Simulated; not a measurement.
System: Ti (interface cell).

The calculation's input:

```
crystal:
  lattice:
    - [4.6039800672, 0.0, 0.0]
    - [-2.3019900336, 7.6348372127, 0.0]
    - [0.0, 0.0, 11.0972903327]
  atoms:
    - { symbol: Ti, position: [0.0909090909, 0.9318181818, 0.9711287213] }
    - { symbol: Ti, position: [0.3636363636, 0.7272727273, 0.0884514885] }
    - { symbol: Ti, position: [0.7272727273, 0.4545454545, 0.176902977] }
    - { symbol: Ti, position: [0.0909090909, 0.1818181818, 0.2653544655] }
    - { symbol: Ti, position: [0.4545454545, 0.9090909091, 0.3538059541] }
    - { symbol: Ti, position: [0.9090909091, 0.5681818182, 0.4711287213] }
    - { symbol: Ti, position: [0.1818181818, 0.3636363636, 0.0442257443] }
    - { symbol: Ti, position: [0.5454545455, 0.0909090909, 0.1326772328] }
    - { symbol: Ti, position: [0.9090909091, 0.8181818182, 0.2211287213] }
    - { symbol: Ti, position: [0.2727272727, 0.5454545455, 0.3095802098] }
    - { symbol: Ti, position: [0.6363636364, 0.2727272727, 0.3980316983] }
    - { symbol: Ti, position: [0.3636363636, 0.2272727273, 0.8980316983] }
    - { symbol: Ti, position: [0.7272727273, 0.9545454545, 0.8095802098] }
    - { symbol: Ti, position: [0.0909090909, 0.6818181818, 0.7211287213] }
    - { symbol: Ti, position: [0.4545454545, 0.4090909091, 0.6326772328] }
    - { symbol: Ti, position: [0.8181818182, 0.1363636364, 0.5442257443] }
    - { symbol: Ti, position: [0.5454545455, 0.5909090909, 0.8538059541] }
    - { symbol: Ti, position: [0.9090909091, 0.3181818182, 0.7653544655] }
    - { symbol: Ti, position: [0.2727272727, 0.0454545455, 0.676902977] }
    - { symbol: Ti, position: [0.6363636364, 0.7727272727, 0.5884514885] }
basis:
  ecutwfc: 420
kpoints:
  mp_grid: { grid: [8, 8, 3] }
hamiltonian:
  xc: pbe
scf:
  occupations: { method: gaussian, width: 0.1 }
output:
  forces: true
  stress: true
  eigenvalues: true
  populations: true
  write_density: true
  write_potential: true
  elf: true
  volumetric_format: npy
relax:
  adjacent_minimum: "off"
  f_tol: 0.02
  max_steps: 60
  cell: { fix: [a, b, alpha, beta, gamma], stress_tol: 0.1 }
```

Run with:

```sh
dft run input.yaml --threads 4 --pin off --max-ram 11264MiB --backend cpu --events-out ev --progress --plain --runs-dir out
```

The fields are those of the run's last geometry, not of the input's.

Computed without spin polarisation.

Computed with an electronic-structure code, DFT PBE, scalar-relativistic, plane waves, PAW.

What will maps of the valence pseudo-density and electron localisation function show?

Answer. Ti–Ti (2.97 Å): ρ at the midpoint is about 0.19 e/Å³; the ELF is about 0.30 at the midpoint (no shared electron pair shows on this line).
The ELF has a maximum of about 0.75 in the space between the atoms, 1.9 Å from five Ti atoms, on no atom or two-centre bond.

Does the calculation make it a metal, or give it a gap?

Answer. It has no gap at the Fermi level in this calculation.

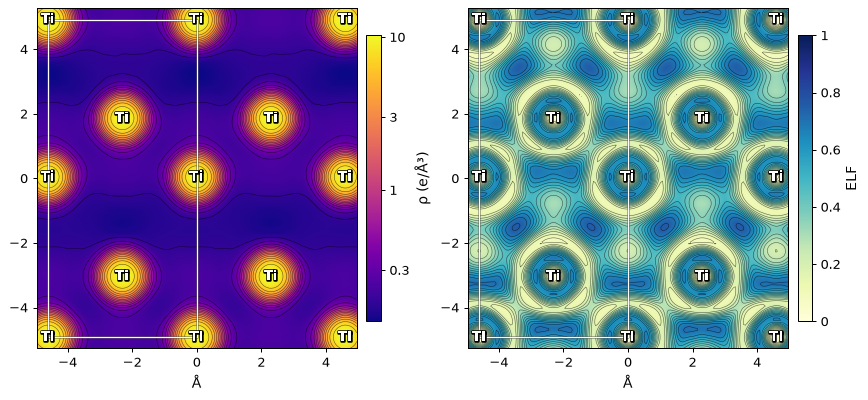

Computed valence pseudo-density and electron localisation function on the (010) plane of the calculation cell, in this order. 

Core electrons are frozen (PAW), and the valence fields are smoothed inside the atomic spheres.

Time and hardware: the PBE cell relaxation behind this (20 atoms in its input) needed 17 min of wall time on 4 threads of AMD EPYC 9R45 (Zen 5), with a peak memory of 3.4 GiB. The host was shared, so the time is rough. The program was a development build.
